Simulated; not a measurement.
# Run report: Zn4Ge4P7 (charge +3), geometry relaxation (part 3 of 3)

Continued. System: Zn4Ge4P7 (defect cell, 15 atoms in the cell, total charge +3). Method: DFT PBE, scalar-relativistic, plane waves, PAW, no spin polarisation; cutoff 420 eV, 4×4×4 k-mesh, Gaussian smearing of 0.05 eV. The structure derives from an entry of the Crystallography Open Database. It belongs to a series of runs on one base structure; here: P vacancy after atom 10 has jumped, atoms relaxed.

Geometry of the input (Å; fractional positions):
```
-2.7501  -2.7501  5.4220
-2.7501  -2.7501  -5.4220
5.5002  -5.5002  0.0000
Zn 0.5000  0.5000  0.5000
Zn 0.0000  0.0000  0.0000
Zn 0.5000  -0.0000  0.2500
Zn 0.0000  0.5000  0.7500
Ge 1.0000  -0.0000  0.5000
Ge 0.5000  0.5000  0.0000
Ge 0.5000  0.0000  0.7500
Ge -0.0000  0.5000  0.2500
P  0.8733  0.6233  0.0017
P  1.3733  0.1233  0.5017
P  0.3767  0.6267  0.7517
P  0.8767  0.6267  0.4983
P  0.3767  0.1267  0.9983
P  0.8733  0.1233  0.7483
P  0.3733  0.6233  0.2483
```

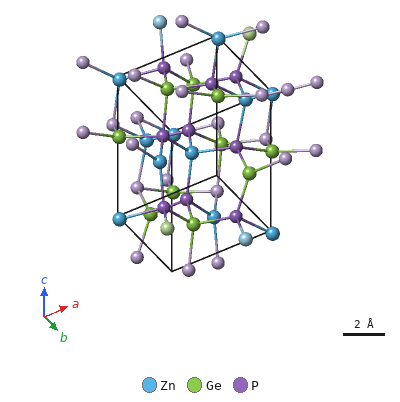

Figure 1. The geometry at step 5 of the log (ball-and-stick view of the cell of the calculation, seen at an oblique angle; neighbours outside the cell are drawn fainter).

What the program printed, continued:
```
  k-point 0: bands = ["-18.8516", "-18.8300", "-18.7939", "-18.7815", "-18.7680", "-18.7608", "-18.6780", "-18.6735", "-18.6577", "-18.6515", "-18.2993", "-18.2895", "-18.2844", "-18.2820", "-18.2783", "-18.2678", "-18.2588", "-18.2522", "-18.2464", "-18.2430", "-6.6347", "-5.5524", "-5.2533", "-4.4164", "-4.0861", "-3.9429", "-3.8805", "-2.7296", "-1.5546", "-1.1258", "-0.8573", "-0.6139", "-0.5867", "-0.5338", "-0.5131", "-0.4835", "-0.4687", "-0.4457", "-0.4194", "-0.3904", "-0.3523", "-0.3383", "-0.2950", "-0.2595", "-0.2499", "-0.1968", "-0.1676", "-0.1467", "-0.1220", "-0.0337", "0.1421", "1.2239", "1.4479", "1.8228", "2.2784", "2.3951", "2.6564", "3.0353", "3.1569", "3.8608", "4.0617", "4.2275", "4.5971", "5.0628", "5.2973", "5.6368", "5.7789", "5.9130", "6.4038", "7.1271", "7.4112", "7.9022", "8.0440", "8.2815", "8.9244", "9.4852", "9.7271", "9.8301", "9.9067", "10.1576", "10.2959", "10.7013", "10.8780"]
  k-point 1: bands = ["-18.8516", "-18.8300", "-18.7939", "-18.7815", "-18.7680", "-18.7608", "-18.6780", "-18.6735", "-18.6577", "-18.6515", "-18.2993", "-18.2895", "-18.2844", "-18.2820", "-18.2783", "-18.2678", "-18.2588", "-18.2522", "-18.2464", "-18.2430", "-6.5433", "-5.8509", "-4.9797", "-4.3837", "-4.1684", "-4.0296", "-3.9245", "-2.5618", "-1.7144", "-1.0731", "-0.8807", "-0.6129", "-0.5874", "-0.5374", "-0.5108", "-0.4879", "-0.4784", "-0.4357", "-0.4163", "-0.3836", "-0.3597", "-0.3203", "-0.3058", "-0.2661", "-0.2449", "-0.1888", "-0.1678", "-0.1446", "-0.0917", "-0.0521", "0.2753", "1.2137", "1.6856", "2.0239", "2.1361", "2.3665", "2.7388", "3.0788", "3.3873", "3.7250", "3.9483", "4.2203", "4.4102", "4.5459", "4.7815", "5.3053", "5.5272", "5.8704", "6.5932", "7.4539", "7.6924", "8.1169", "8.4763", "8.7034", "9.0486", "9.3151", "9.6694", "9.9117", "10.0367", "10.1924", "10.4278", "10.6721", "10.7710"]
  k-point 2: bands = ["-18.8516", "-18.8300", "-18.7939", "-18.7815", "-18.7680", "-18.7608", "-18.6780", "-18.6735", "-18.6577", "-18.6515", "-18.2993", "-18.2895", "-18.2844", "-18.2820", "-18.2783", "-18.2678", "-18.2588", "-18.2522", "-18.2464", "-18.2430", "-6.3602", "-6.1473", "-4.6379", "-4.5416", "-4.2612", "-4.1421", "-3.8831", "-2.3691", "-1.9012", "-1.0354", "-0.9012", "-0.6113", "-0.5899", "-0.5417", "-0.5106", "-0.4922", "-0.4811", "-0.4333", "-0.4199", "-0.3833", "-0.3586", "-0.3133", "-0.2959", "-0.2777", "-0.2371", "-0.1722", "-0.1662", "-0.1482", "-0.0648", "-0.0362", "0.3577", "1.2766", "1.7609", "2.0661", "2.2660", "2.8234", "2.9071", "3.1127", "3.2602", "3.3410", "3.4689", "4.0471", "4.2836", "4.3933", "4.6891", "5.1364", "5.2399", "5.9064", "6.9380", "7.2401", "7.8989", "8.1639", "8.5395", "8.8456", "9.1050", "9.7113", "9.9456", "10.0461", "10.1863", "10.4064", "10.5540", "10.6252", "10.6804"]
  k-point 35: bands = ["-18.8516", "-18.8300", "-18.7939", "-18.7815", "-18.7681", "-18.7608", "-18.6780", "-18.6735", "-18.6577", "-18.6515", "-18.2992", "-18.2898", "-18.2844", "-18.2827", "-18.2772", "-18.2679", "-18.2587", "-18.2524", "-18.2463", "-18.2428", "-5.8032", "-5.5724", "-5.5414", "-5.2654", "-4.3564", "-4.2396", "-4.2284", "-1.5552", "-1.3113", "-1.2805", "-1.0663", "-0.6248", "-0.5792", "-0.5588", "-0.5134", "-0.4884", "-0.4744", "-0.4518", "-0.4023", "-0.3857", "-0.3758", "-0.3460", "-0.2875", "-0.2786", "-0.2653", "-0.1688", "-0.1586", "-0.0878", "0.2699", "0.3000", "0.5082", "1.3675", "1.5270", "1.9249", "2.3471", "2.7172", "2.9629", "2.9985", "3.5764", "3.5972", "3.6708", "4.1938", "4.3926", "4.6542", "4.7611", "4.9316", "5.0083", "5.0606", "6.5507", "6.9133", "7.8714", "8.2913", "8.3938", "8.6888", "9.0879", "9.2938", "9.4072", "9.5661", "9.8662", "10.0864", "10.3332", "10.7567", "10.8381"]
--- Relaxed structure (8 steps of the walk, 8 accepted, 0 SCFs on fresh bases) ---
  F+E_penalty+E_count = -35766.37147264 eV   max|allowed force component| = 1.244e-2 eV/Å
  atoms:
    - { symbol: Zn, position: [0.48389854409101196, 0.49497120935595906, 0.510229592051336] }
    - { symbol: Zn, position: [0.033476208698728124, -0.015080593140801474, -0.04093054110256041] }
    - { symbol: Zn, position: [0.44038701572544725, -0.026466435490644397, 0.25203981131111053] }
    - { symbol: Zn, position: [0.007987373149324184, 0.5114367096341077, 0.7455012902232983] }
    - { symbol: Ge, position: [1.026230806891261, -0.029538297406196568, 0.5464302865152301] }
    - { symbol: Ge, position: [0.4881035388112956, 0.5011688484643684, -0.0014927401796930861] }
    - { symbol: Ge, position: [0.5084013807928556, -0.006510602278130495, 0.75546797152536] }
    - { symbol: Ge, position: [0.017234246413574072, 0.574050282542747, 0.23738141981185504] }
    - { symbol: P, position: [0.8582375691867539, 0.6224900504127795, -0.009405904401389553] }
    - { symbol: P, position: [1.3867711191428664, 0.12426988953871487, 0.5083541750165206] }
    - { symbol: P, position: [0.3744813321045727, 0.627969522824655, 0.7535046890449312] }
    - { symbol: P, position: [0.8587066235633272, 0.6194439852361531, 0.4927095434154783] }
    - { symbol: P, position: [0.39466611721108635, 0.13254402420713182, 1.00010703501304] }
    - { symbol: P, position: [0.8787750562998327, 0.1373159090226992, 0.7446932497036731] }
    - { symbol: P, position: [0.3659488980180632, 0.6052413271764576, 0.25371595215180986] }
```

Trajectory as extended XYZ (Å, eV, eV/Å), 6 of the 8 frames kept, from step=1 to step=8:
```
15
Lattice="-2.7501 -2.7501 5.4220 -2.7501 -2.7501 -5.4220 5.5002 -5.5002 0.0000" Properties=species:S:1:pos:R:3:forces:R:3 step=1 energy=-35765.45193
Zn    0.0000   -5.5002    0.0000    0.0483  -0.0310  -0.0307
Zn    0.0000    0.0000    0.0000   -0.2928   0.2043   0.5865
Zn    0.0000   -2.7501    2.7110    0.2824   0.3475  -0.6041
Zn    2.7501   -5.5002   -2.7110   -0.0003  -0.2421  -0.0087
Ge    0.0000   -5.5002    5.4220    0.1773  -0.0413   0.3337
Ge   -2.7501   -2.7501    0.0000   -0.0477   0.0605  -0.0108
Ge    2.7501   -5.5002    2.7110    0.2748   0.2043  -0.0878
Ge    0.0000   -2.7501   -2.7110   -0.4607  -0.2763  -0.2658
P    -4.1065   -4.1251    1.3555    0.2243  -0.0123  -0.0346
P    -1.3564   -6.8752    6.7775   -0.4053  -0.1663   0.0950
P     1.3750   -6.8938   -1.3555   -0.0670   0.1235   0.0445
P    -1.3937   -6.8752    1.3555    0.0539   0.2338  -0.0953
P     4.1065   -6.8752    1.3555    0.0676  -0.4023   0.0509
P     1.3750   -6.8566    4.0665   -0.0928  -0.0589  -0.2459
P    -1.3750   -4.1065   -1.3555    0.2381   0.0572   0.2727
15
Lattice="-2.7501 -2.7501 5.4220 -2.7501 -2.7501 -5.4220 5.5002 -5.5002 0.0000" Properties=species:S:1:pos:R:3:forces:R:3 step=2 energy=-35765.79608
Zn    0.0139   -5.5181   -0.0025    0.0285  -0.0277  -0.0992
Zn   -0.1001    0.0701    0.1025   -0.2892   0.1715   0.4047
Zn    0.0914   -2.6805    2.6366    0.2315   0.3118  -0.4433
Zn    2.7479   -5.5198   -2.7247   -0.0371  -0.2354   0.1151
Ge    0.0355   -5.5371    5.4802    0.3559  -0.2565   0.3971
Ge   -2.7621   -2.7437   -0.0154   -0.0819   0.0863  -0.1850
Ge    2.7767   -5.4910    2.7065    0.2052   0.1211   0.1129
Ge   -0.0612   -2.8013   -2.7626   -0.6096  -0.3969  -0.3459
P    -4.0944   -4.1051    1.3481    0.1470  -0.0447   0.0005
P    -1.3642   -6.9172    6.7765   -0.2712   0.0300   0.0516
P     1.3769   -6.8826   -1.3601   -0.0062   0.0296   0.0264
P    -1.3716   -6.8664    1.3524   -0.0128   0.2429  -0.0720
P     4.0776   -6.9148    1.3671    0.1777  -0.1618   0.0434
P     1.3578   -6.8476    4.0285   -0.1019   0.0382  -0.1083
P    -1.3489   -4.1034   -1.3115    0.2641   0.0913   0.1021
15
Lattice="-2.7501 -2.7501 5.4220 -2.7501 -2.7501 -5.4220 5.5002 -5.5002 0.0000" Properties=species:S:1:pos:R:3:forces:R:3 step=4 energy=-35766.33330
Zn    0.0800   -5.5251   -0.0549    0.1176  -0.0241  -0.1471
Zn   -0.2243    0.1638    0.2412   -0.0713   0.0278   0.1312
Zn    0.1906   -2.5240    2.5189    0.1101   0.1257   0.0578
Zn    2.7314   -5.5499   -2.7163   -0.1579  -0.1015  -0.0182
Ge    0.2453   -5.7326    5.7144    0.0869  -0.0247   0.0862
Ge   -2.7184   -2.7020   -0.0665   -0.1054   0.0085  -0.1479
Ge    2.7229   -5.4977    2.7740    0.1573  -0.0188   0.0713
Ge   -0.2636   -2.9274   -2.9747   -0.1965  -0.0612  -0.0890
P    -4.0913   -4.0295    1.2731    0.0607  -0.1887   0.1639
P    -1.4117   -6.9342    6.8110    0.1172   0.0722   0.1049
P     1.3825   -6.9012   -1.3864    0.0103   0.0247   0.0396
P    -1.3158   -6.8038    1.3268   -0.2193  -0.0925   0.0284
P     4.0224   -6.9040    1.4155    0.0761  -0.0194  -0.0300
P     1.3161   -6.9026    4.0325    0.0159   0.1715  -0.0076
P    -1.2912   -4.0883   -1.2871   -0.0015   0.1005  -0.2433
15
Lattice="-2.7501 -2.7501 5.4220 -2.7501 -2.7501 -5.4220 5.5002 -5.5002 0.0000" Properties=species:S:1:pos:R:3:forces:R:3 step=5 energy=-35766.34475
Zn    0.1179   -5.4764   -0.0767   -0.0914   0.0048   0.1831
Zn   -0.2465    0.1959    0.2951   -0.1386  -0.0162  -0.1542
Zn    0.2354   -2.5176    2.5287    0.0110  -0.1073  -0.0525
Zn    2.6373   -5.5349   -2.7261    0.1774   0.2060   0.0343
Ge    0.2542   -5.7637    5.7363    0.0748   0.0325  -0.1207
Ge   -2.7407   -2.7339   -0.0922    0.0852   0.1425   0.1494
Ge    2.8108   -5.5474    2.7929   -0.2537   0.0329  -0.0203
Ge   -0.3246   -2.9431   -3.0352    0.1338   0.0155  -0.0009
P    -4.1101   -4.0043    1.3182   -0.0365   0.0921  -0.1371
P    -1.3611   -6.9635    6.8641    0.0043  -0.0005   0.0172
P     1.3808   -6.8884   -1.3583    0.0285  -0.2101  -0.1005
P    -1.3633   -6.7750    1.2803    0.0513   0.0119  -0.0068
P     4.0518   -6.9582    1.3936    0.0450   0.0093   0.0037
P     1.3086   -6.8817    4.0201   -0.0227  -0.1477   0.0811
P    -1.2756   -4.0664   -1.3191   -0.0682  -0.0653   0.1244
15
Lattice="-2.7501 -2.7501 5.4220 -2.7501 -2.7501 -5.4220 5.5002 -5.5002 0.0000" Properties=species:S:1:pos:R:3:forces:R:3 step=7 energy=-35766.37112
Zn    0.1133   -5.4984   -0.0614    0.0110   0.0092   0.0110
Zn   -0.2732    0.1742    0.2653   -0.0075  -0.0011  -0.0017
Zn    0.2478   -2.5225    2.5300   -0.0159  -0.0091  -0.0245
Zn    2.6703   -5.5292   -2.7255    0.0033   0.0100  -0.0125
Ge    0.2712   -5.7437    5.7234   -0.0226  -0.0143   0.0071
Ge   -2.7342   -2.7189   -0.0735    0.0128   0.0374   0.0204
Ge    2.7756   -5.5347    2.7886   -0.0199   0.0014   0.0006
Ge   -0.3188   -2.9328   -3.0161   -0.0077   0.0093   0.0010
P    -4.1236   -4.0204    1.2843   -0.0171  -0.0064  -0.0053
P    -1.3580   -6.9497    6.8412    0.0040   0.0207   0.0060
P     1.3858   -6.9013   -1.3741   -0.0049  -0.0199  -0.0056
P    -1.3534   -6.7708    1.2995    0.0095  -0.0249   0.0041
P     4.0452   -6.9518    1.4171    0.0368  -0.0172   0.0011
P     1.3039   -6.8908    4.0192    0.0130   0.0121   0.0128
P    -1.2770   -4.0678   -1.2965    0.0048  -0.0072  -0.0142
15
Lattice="-2.7501 -2.7501 5.4220 -2.7501 -2.7501 -5.4220 5.5002 -5.5002 0.0000" Properties=species:S:1:pos:R:3:forces:R:3 step=8 energy=-35766.37147
Zn    0.1144   -5.4983   -0.0600    0.0007  -0.0015  -0.0020
Zn   -0.2757    0.1745    0.2633    0.0068   0.0065  -0.0001
Zn    0.2479   -2.5246    2.5313    0.0022  -0.0024   0.0041
Zn    2.6719   -5.5288   -2.7297   -0.0007  -0.0069   0.0009
Ge    0.2645   -5.7464    5.7244    0.0124   0.0062  -0.0030
Ge   -2.7288   -2.7124   -0.0708   -0.0039  -0.0098  -0.0036
Ge    2.7750   -5.5354    2.7919    0.0050   0.0009   0.0035
Ge   -0.3204   -2.9317   -3.0191    0.0098  -0.0050   0.0000
P    -4.1239   -4.0204    1.2782   -0.0034   0.0075   0.0000
P    -1.3595   -6.9515    6.8453   -0.0077  -0.0017   0.0008
P     1.3876   -6.9012   -1.3744    0.0003   0.0053  -0.0016
P    -1.3551   -6.7750    1.2973   -0.0076   0.0034  -0.0003
P     4.0509   -6.9506    1.4212   -0.0112  -0.0022  -0.0032
P     1.3016   -6.8903    4.0202   -0.0029  -0.0022   0.0025
P    -1.2754   -4.0663   -1.2974    0.0001   0.0017   0.0020
```

Key numbers:

- outcome: converged
- electrons treated: 136
- free energy: −35766.3715 eV
- Fermi energy: 5.971 eV
- gap on the k-point mesh: 0.10 eV
- pressure: 3.77 GPa
- final volume: 328.05 Å³
- largest force (length of the vector) at the end: 0.014 eV/Å
- hardware: 4 threads of Arm Neoverse V2, 24 GiB of memory available, shared host
- wall time: 4.5 min (CPU time 18 min)
- peak memory: 1.3 GiB

Remarks:

The program warns: the SCF threshold is looser than advised for the printed stress.
